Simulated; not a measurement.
**Field-gradient calculation, with input and output: PC35 (charge +1) (part 2 of 2)**

Continued. System: PC35 (defect cell, 36 atoms in the cell, total charge +1). Method: DFT, PBE, plane waves, PAW, no spin polarisation; cutoff 420 eV, 3×3×3 k-mesh, Fermi–Dirac smearing of 0.01 eV. The structure derives from an entry of the Crystallography Open Database. Some settings of this run were made unusual or wrong on purpose.

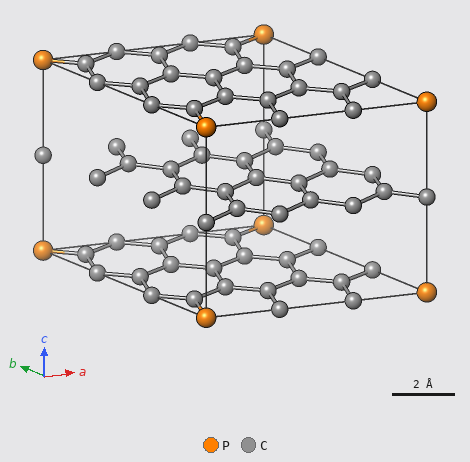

Fig. 1: The structure (ball-and-stick view of the cell of the calculation, seen at an oblique angle).

The program's output, continued
```
--- PAW observables at the nuclei: V_zz in 10²¹ V/m², potentials from the cell's mean, atoms counted from 1 ---
  atom   1  P  V_zz =   +14.411752   η = 0.0000   by run symmetry: allowed
            electrostatic potential = -1494.591515 V   contact ρ = 16014.590543 e/Å³
  atom   2  C  V_zz =    +2.506548   η = 0.3146   by run symmetry: allowed
            electrostatic potential = -412.529305 V   contact ρ = 867.152855 e/Å³
  atom   3  C  V_zz =    +2.506548   η = 0.3146   by run symmetry: allowed
            electrostatic potential = -412.529305 V   contact ρ = 867.152854 e/Å³
  atom   4  C  V_zz =    +2.506548   η = 0.3146   by run symmetry: allowed
            electrostatic potential = -412.529305 V   contact ρ = 867.152855 e/Å³
  atom   5  C  V_zz =    +2.506548   η = 0.3146   by run symmetry: allowed
            electrostatic potential = -412.529305 V   contact ρ = 867.152855 e/Å³
  atom   6  C  V_zz =    +3.056119   η = 0.0000   by run symmetry: allowed
            electrostatic potential = -412.692148 V   contact ρ = 867.261236 e/Å³
  atom   7  C  V_zz =    +2.506548   η = 0.3146   by run symmetry: allowed
            electrostatic potential = -412.529305 V   contact ρ = 867.152855 e/Å³
  atom   8  C  V_zz =    +2.407668   η = 0.0000   by run symmetry: allowed
            electrostatic potential = -412.884603 V   contact ρ = 867.060203 e/Å³
  atom   9  C  V_zz =    +2.506548   η = 0.3146   by run symmetry: allowed
            electrostatic potential = -412.529305 V   contact ρ = 867.152854 e/Å³
  atom  10  C  V_zz =    +2.430287   η = 0.0000   by run symmetry: allowed
            electrostatic potential = -412.993020 V   contact ρ = 867.075093 e/Å³
  atom  11  C  V_zz =    +2.475689   η = 0.0141   by run symmetry: allowed
            electrostatic potential = -413.037426 V   contact ρ = 867.094645 e/Å³
  atom  12  C  V_zz =    +2.475689   η = 0.0141   by run symmetry: allowed
            electrostatic potential = -413.037426 V   contact ρ = 867.094645 e/Å³
  atom  13  C  V_zz =    +2.475689   η = 0.0141   by run symmetry: allowed
            electrostatic potential = -413.037426 V   contact ρ = 867.094645 e/Å³
  atom  14  C  V_zz =    +2.475689   η = 0.0141   by run symmetry: allowed
            electrostatic potential = -413.037426 V   contact ρ = 867.094645 e/Å³
  atom  15  C  V_zz =    +2.413950   η = 0.0000   by run symmetry: allowed
            electrostatic potential = -413.067794 V   contact ρ = 867.077918 e/Å³
  atom  16  C  V_zz =    +2.475689   η = 0.0141   by run symmetry: allowed
            electrostatic potential = -413.037426 V   contact ρ = 867.094645 e/Å³
  atom  17  C  V_zz =    +2.467632   η = 0.0000   by run symmetry: allowed
            electrostatic potential = -413.066632 V   contact ρ = 867.093662 e/Å³
  atom  18  C  V_zz =    +2.475689   η = 0.0141   by run symmetry: allowed
            electrostatic potential = -413.037426 V   contact ρ = 867.094645 e/Å³
  atom  19  C  V_zz =    -1.709685   η = 0.4880   by run symmetry: allowed
            electrostatic potential = -413.947919 V   contact ρ = 867.535452 e/Å³
  atom  20  C  V_zz =    +1.925678   η = 0.0690   by run symmetry: allowed
            electrostatic potential = -412.890357 V   contact ρ = 866.938040 e/Å³
  atom  21  C  V_zz =    -1.709685   η = 0.4880   by run symmetry: allowed
            electrostatic potential = -413.947919 V   contact ρ = 867.535451 e/Å³
  atom  22  C  V_zz =    +1.952643   η = 0.0876   by run symmetry: allowed
            electrostatic potential = -412.927764 V   contact ρ = 866.949265 e/Å³
  atom  23  C  V_zz =    +1.925678   η = 0.0690   by run symmetry: allowed
            electrostatic potential = -412.890357 V   contact ρ = 866.938040 e/Å³
  atom  24  C  V_zz =    +1.925678   η = 0.0690   by run symmetry: allowed
            electrostatic potential = -412.890357 V   contact ρ = 866.938040 e/Å³
  atom  25  C  V_zz =    +1.952643   η = 0.0876   by run symmetry: allowed
            electrostatic potential = -412.927764 V   contact ρ = 866.949265 e/Å³
  atom  26  C  V_zz =    +1.952643   η = 0.0876   by run symmetry: allowed
            electrostatic potential = -412.927764 V   contact ρ = 866.949265 e/Å³
  atom  27  C  V_zz =    -1.709685   η = 0.4880   by run symmetry: allowed
            electrostatic potential = -413.947919 V   contact ρ = 867.535451 e/Å³
  atom  28  C  V_zz =    +2.522976   η = 0.0218   by run symmetry: allowed
            electrostatic potential = -413.000243 V   contact ρ = 867.098972 e/Å³
  atom  29  C  V_zz =    +2.566526   η = 0.0063   by run symmetry: allowed
            electrostatic potential = -413.030087 V   contact ρ = 867.112227 e/Å³
  atom  30  C  V_zz =    +2.566526   η = 0.0063   by run symmetry: allowed
            electrostatic potential = -413.030087 V   contact ρ = 867.112227 e/Å³
  atom  31  C  V_zz =    +2.545801   η = 0.0105   by run symmetry: allowed
            electrostatic potential = -413.041013 V   contact ρ = 867.108204 e/Å³
  atom  32  C  V_zz =    +2.545801   η = 0.0105   by run symmetry: allowed
            electrostatic potential = -413.041013 V   contact ρ = 867.108204 e/Å³
  atom  33  C  V_zz =    +2.566526   η = 0.0063   by run symmetry: allowed
            electrostatic potential = -413.030087 V   contact ρ = 867.112227 e/Å³
  atom  34  C  V_zz =    +2.522976   η = 0.0218   by run symmetry: allowed
            electrostatic potential = -413.000243 V   contact ρ = 867.098972 e/Å³
  atom  35  C  V_zz =    +2.545801   η = 0.0105   by run symmetry: allowed
            electrostatic potential = -413.041013 V   contact ρ = 867.108204 e/Å³
  atom  36  C  V_zz =    +2.522976   η = 0.0218   by run symmetry: allowed
            electrostatic potential = -413.000243 V   contact ρ = 867.098972 e/Å³
--- Band table (eV; the first three rows and the last of 7) ---
  k-point 0: bands = ["-12.9678", "-12.1788", "-10.6830", "-10.3141", "-10.3141", "-9.9474", "-9.9474", "-9.8467", "-9.6478", "-9.6172", "-9.6172", "-9.5748", "-9.5748", "-9.5463", "-5.8978", "-5.8978", "-5.7262", "-5.6357", "-5.3158", "-5.3158", "-5.2904", "-5.2872", "-3.8212", "-3.8212", "-3.2374", "-3.2374", "-2.9813", "-2.9813", "-2.7707", "-2.7707", "-2.6459", "-2.4958", "-2.3408", "-2.3408", "-2.3349", "-2.3327", "-2.3327", "-2.3128", "-1.5190", "0.3967", "0.9141", "1.0427", "1.0427", "1.2347", "1.2347", "1.2367", "1.2882", "1.4892", "1.4892", "1.4938", "1.5104", "1.5104", "1.5124", "1.5158", "1.5158", "1.8070", "1.8070", "1.8806", "3.1733", "3.2001", "3.2001", "3.3961", "3.3961", "3.4583", "3.8193", "3.8193", "4.2341", "4.2341", "6.4736", "6.5109", "6.5762", "6.5762", "7.2050", "7.2050", "7.7612", "7.8664", "10.7924", "10.9642", "10.9642", "11.5819", "11.5819", "11.6298", "11.8873", "12.2642", "12.2642", "12.4014", "12.4014", "12.4436", "12.4743", "12.4743", "12.6373", "13.1566", "14.4429", "14.4429", "14.4992", "14.5922", "14.5922", "14.7129", "14.7129", "14.7388", "14.9418", "14.9418", "14.9892", "15.0221", "15.1358", "15.1358", "15.2586", "15.2586"]
  k-point 1: bands = ["-12.9531", "-12.1989", "-10.6755", "-10.3017", "-10.3017", "-9.9212", "-9.9212", "-9.8118", "-9.6612", "-9.6340", "-9.6340", "-9.6052", "-9.6052", "-9.5854", "-5.8970", "-5.8970", "-5.7146", "-5.6186", "-5.3139", "-5.3139", "-5.3071", "-5.3045", "-3.8244", "-3.8244", "-3.2398", "-3.2398", "-2.9780", "-2.9780", "-2.7652", "-2.7652", "-2.6373", "-2.4779", "-2.3473", "-2.3469", "-2.3469", "-2.3381", "-2.3381", "-2.3297", "-1.1518", "-0.0800", "0.9144", "1.0433", "1.0433", "1.2361", "1.2361", "1.2378", "1.4873", "1.4873", "1.4926", "1.5106", "1.5142", "1.5142", "1.5669", "1.8029", "1.8029", "2.1487", "2.1487", "2.2266", "2.7416", "2.8191", "2.8191", "2.9606", "2.9606", "3.0189", "3.8194", "3.8194", "4.2340", "4.2340", "6.5932", "6.5932", "6.7354", "6.8066", "7.2291", "7.2291", "7.4395", "7.4908", "11.0317", "11.0317", "11.6730", "11.7258", "11.7258", "11.9008", "12.0451", "12.0730", "12.0730", "12.2271", "12.2271", "12.2455", "12.5033", "12.5033", "12.5944", "13.7307", "14.6077", "14.7052", "14.7052", "14.8907", "14.8907", "14.9027", "14.9381", "14.9381", "14.9699", "15.1426", "15.1426", "15.4806", "15.5774", "15.5774", "15.6880", "15.6880"]
  k-point 2: bands = ["-12.7438", "-11.9011", "-11.6286", "-11.0267", "-10.7160", "-10.6982", "-10.1664", "-10.1629", "-9.1415", "-9.0007", "-8.5101", "-8.4988", "-8.1797", "-7.7159", "-7.4884", "-7.4348", "-6.9452", "-6.9412", "-5.5736", "-5.1086", "-5.0643", "-4.8632", "-4.4914", "-4.4872", "-4.1341", "-4.0074", "-3.6172", "-3.6136", "-2.3589", "-2.3164", "-1.8408", "-1.8405", "-1.4158", "-1.1974", "-1.1775", "-0.8758", "-0.8718", "-0.1800", "-0.1512", "-0.0978", "0.1628", "0.2761", "0.2763", "0.5365", "0.5792", "0.7237", "0.7281", "0.8333", "0.9410", "0.9948", "1.0304", "1.1533", "1.1541", "1.7855", "2.1330", "2.5177", "2.6618", "2.6942", "2.7277", "2.8726", "2.9798", "3.1210", "3.2782", "3.6660", "3.6827", "4.3485", "4.3582", "4.6089", "4.7189", "4.8864", "5.7819", "5.8073", "8.2465", "8.3218", "8.8757", "9.0587", "9.1685", "9.7890", "9.8039", "10.0793", "10.7673", "10.8760", "11.0287", "12.3785", "12.5966", "12.6322", "13.0458", "13.2803", "13.3011", "13.3953", "13.8384", "14.0365", "14.5547", "14.7227", "14.8385", "15.1710", "15.2727", "15.3725", "15.4641", "15.6583", "15.8011", "15.8064", "15.9071", "16.0791", "16.1643", "16.3320", "16.3604", "16.4668"]
  k-point 6: bands = ["-12.5417", "-11.6824", "-11.6518", "-11.3625", "-11.3116", "-11.3073", "-9.3344", "-9.3315", "-9.2927", "-8.7988", "-8.7936", "-8.7872", "-7.4811", "-7.2247", "-7.1340", "-6.8107", "-6.8090", "-6.7908", "-6.4341", "-6.2241", "-6.0244", "-5.7526", "-5.7451", "-5.7427", "-3.0447", "-2.7721", "-2.7000", "-2.4044", "-2.4010", "-2.3851", "-1.4334", "-1.3742", "-1.1458", "-0.8644", "-0.8387", "-0.8381", "-0.4799", "-0.4788", "-0.4024", "-0.4003", "-0.0320", "-0.0229", "-0.0212", "0.1002", "0.1457", "0.8204", "0.9290", "1.0199", "1.0566", "1.1503", "1.4143", "1.5610", "1.5638", "1.5755", "1.8861", "2.2512", "2.2802", "2.5224", "2.5236", "2.5394", "2.8120", "2.9243", "3.0128", "3.7656", "3.7995", "3.8198", "4.4574", "4.7370", "4.8191", "5.1804", "5.1999", "5.2115", "8.0335", "8.1950", "8.6594", "8.8602", "8.8652", "8.9192", "10.3104", "10.8257", "10.9998", "11.1857", "11.1866", "11.2618", "12.2586", "12.8577", "13.6071", "13.6354", "13.8327", "14.9067", "15.2481", "15.4901", "15.6232", "15.7229", "15.7613", "15.8358", "15.8552", "15.8565", "15.9539", "15.9871", "15.9992", "16.0381", "16.1837", "16.2742", "16.2829", "16.3445", "16.3522", "16.4541"]
--- Löwdin populations: 36 sites ---
  site symbol       q [e]
     0      P      3.2985
     1      C      3.9025
     2      C      3.9025
     3      C      3.9025
     4      C      3.9025
     5      C      3.9154
     6      C      3.9025
     7      C      3.9341
     8      C      3.9025
     9      C      3.9757
    10      C      3.9473
    11      C      3.9473
    12      C      3.9473
    13      C      3.9473
    14      C      3.9474
    15      C      3.9473
    16      C      3.9436
    17      C      3.9473
    18      C      4.4061
    19      C      3.9576
    20      C      4.4061
    21      C      3.9632
    22      C      3.9576
    23      C      3.9576
    24      C      3.9632
    25      C      3.9632
    26      C      4.4061
    27      C      3.9548
    28      C      3.9426
    29      C      3.9426
    30      C      3.9404
    31      C      3.9404
    32      C      3.9426
    33      C      3.9548
    34      C      3.9404
    35      C      3.9548
  spilling = 0.009670 (of n_electrons = 144.000000)
settings of this run that can trade accuracy for cost: basis.ecutrho_ratio < 4. Do not mix this run's numbers with those of runs without the same settings; the input reference describes each key
```

File populations.tsv
```
# site	symbol	l	j	q
# orbitals = lowdin
# n_electrons = 144.000000
# spilling = 0.009670
0	P	0_3S	-	0.717041
0	P	1_3P	-	2.581475
1	C	0_2S	-	0.905579
1	C	1_2P	-	2.996919
2	C	0_2S	-	0.905579
2	C	1_2P	-	2.996919
3	C	0_2S	-	0.905579
3	C	1_2P	-	2.996919
4	C	0_2S	-	0.905579
4	C	1_2P	-	2.996919
5	C	0_2S	-	0.914476
5	C	1_2P	-	3.000889
6	C	0_2S	-	0.905579
6	C	1_2P	-	2.996919
7	C	0_2S	-	0.907698
7	C	1_2P	-	3.026415
8	C	0_2S	-	0.905579
8	C	1_2P	-	2.996919
9	C	0_2S	-	0.912916
9	C	1_2P	-	3.062762
10	C	0_2S	-	0.910820
10	C	1_2P	-	3.036471
11	C	0_2S	-	0.910820
11	C	1_2P	-	3.036471
12	C	0_2S	-	0.910820
12	C	1_2P	-	3.036471
13	C	0_2S	-	0.910820
13	C	1_2P	-	3.036471
14	C	0_2S	-	0.910135
14	C	1_2P	-	3.037215
15	C	0_2S	-	0.910820
15	C	1_2P	-	3.036471
16	C	0_2S	-	0.910313
16	C	1_2P	-	3.033248
17	C	0_2S	-	0.910820
17	C	1_2P	-	3.036471
18	C	0_2S	-	0.943513
18	C	1_2P	-	3.462636
19	C	0_2S	-	0.905664
19	C	1_2P	-	3.051907
20	C	0_2S	-	0.943513
20	C	1_2P	-	3.462636
21	C	0_2S	-	0.907038
21	C	1_2P	-	3.056169
22	C	0_2S	-	0.905664
22	C	1_2P	-	3.051907
23	C	0_2S	-	0.905664
23	C	1_2P	-	3.051907
24	C	0_2S	-	0.907038
24	C	1_2P	-	3.056169
25	C	0_2S	-	0.907038
25	C	1_2P	-	3.056169
26	C	0_2S	-	0.943513
26	C	1_2P	-	3.462636
27	C	0_2S	-	0.912023
27	C	1_2P	-	3.042794
28	C	0_2S	-	0.911341
28	C	1_2P	-	3.031243
29	C	0_2S	-	0.911341
29	C	1_2P	-	3.031243
30	C	0_2S	-	0.910888
30	C	1_2P	-	3.029513
31	C	0_2S	-	0.910888
31	C	1_2P	-	3.029513
32	C	0_2S	-	0.911341
32	C	1_2P	-	3.031243
33	C	0_2S	-	0.912023
33	C	1_2P	-	3.042794
34	C	0_2S	-	0.910888
34	C	1_2P	-	3.029513
35	C	0_2S	-	0.912023
35	C	1_2P	-	3.042794
```

What the run reported

```csv
quantity,value
outcome,converged
electrons treated,144
free energy,−9537.1968 eV
Fermi energy,7.005 eV
gap on the k-point mesh,0.40 eV
pressure,15.23 GPa
field gradient V_zz (10²¹ V/m²),"P 14.41, C 2.51, C 2.51, C 2.51, C 2.51, C 3.06, C 2.51, C 2.41 (the first 8 of 36 sites)"
largest force (length of the vector),17.247 eV/Å
wall time,47 s
peak memory,0.71 GiB
```

Diagnosis

The input was spoiled on purpose: a density cutoff below the usual four times the waves' (`basis.ecutrho_ratio`). The density grid cannot represent the products of the waves. The program still converged; that alone doesn't make its numbers results for the intended system. Warnings of the run: the cutoff is below the recommended one.

Hardware used: one thread of AMD EPYC 7R43 (Zen 3). The host was shared with other jobs. The program was a development build.
